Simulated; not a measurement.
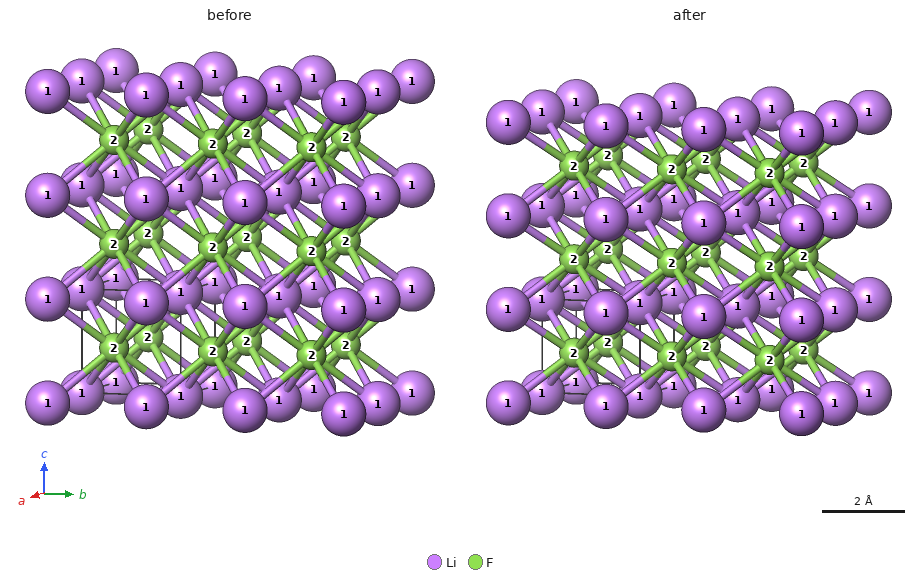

Left: a symmetric starting cell of LiF. Right: the same structure after one change, at the same scale. Style: ball-and-stick. Shown: the cell of the calculation, repeated 2 × 3 × 3 with one cell outlined, slightly off an axis.

Level of theory: DFT PBE, scalar-relativistic, plane waves, PAW. Set-up: plane-wave cutoff 420 eV; k-point mesh 10 × 10 × 10; occupations gaussian; smearing width 0.02 eV; no spin polarisation.

What distinguishes the right structure from the left one?

Answer. The cell is strained by −10.0 % along c and −1.0 % across it (volume −11.7 %), the atoms keeping their fractional coordinates. No relaxation follows. The starting cell wasn't computed here and needn't be at equilibrium, so the pressure needn't be due to the change alone.

And its effect?

Answer. The pressure is 12.1 GPa (not all of it need come from the change, since the unchanged cell can be under pressure at this level too). The principal stresses (compression positive) are 35.7 GPa along c and 0.4 GPa across it. All forces vanish by symmetry. Near-neighbour distances before and after: F–Li 2.217 → 2.131 Å. The space group (tolerance 0.01 Å) goes from Pm-3m (No. 221) to P4/mmm (No. 123).

The PBE single point behind this (2 atoms in its input) took 1.1 s of wall time on one thread (processor not recorded). The program was a development build.
